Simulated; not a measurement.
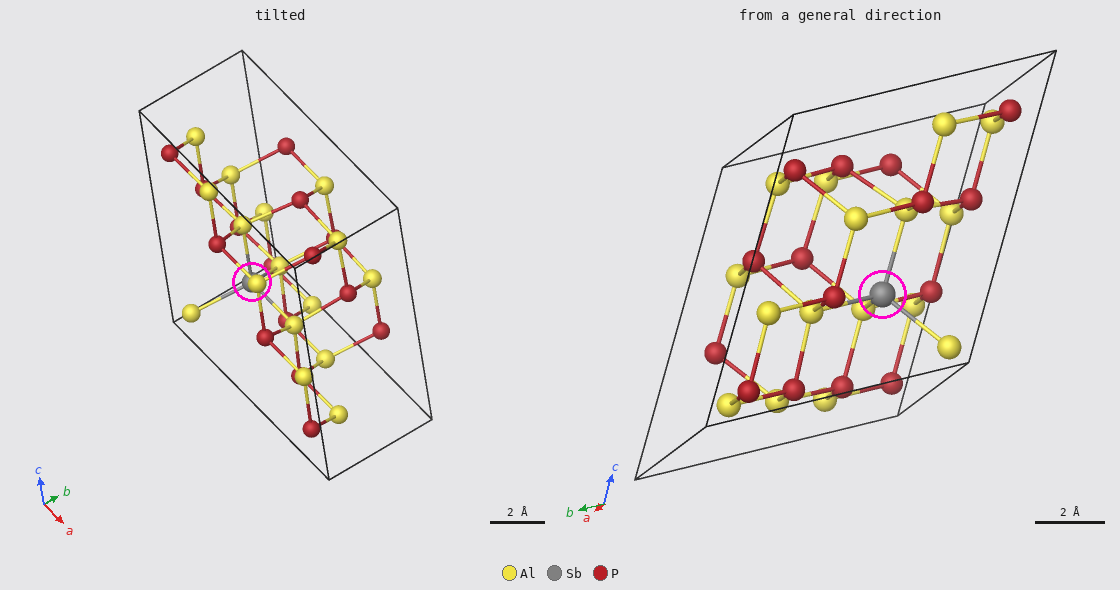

The crystal in a ball-and-stick representation, seen slightly off an axis and from a general direction. Thin lines show the supercell, with boundary atoms drawn in all their periodic places. The host is AlP, in a cell of 32 sites, and the cell is neutral. A ring marks the defect's site.

> What imperfection does the supercell contain?

Antimony on a phosphorus site (a substitutional impurity). It is bonded to four Al in a tetrahedral arrangement at about 2.6 Å.

The atoms were relaxed in the host's cell with the program, DFT PBE, scalar-relativistic, plane waves, PAW.

Cost: the PBE relaxation behind this (32 atoms in its input) needed 27 s of wall time on 4 threads of Arm Neoverse V1, with a peak memory of 1 GiB. The machine was shared, and the program was a development build.
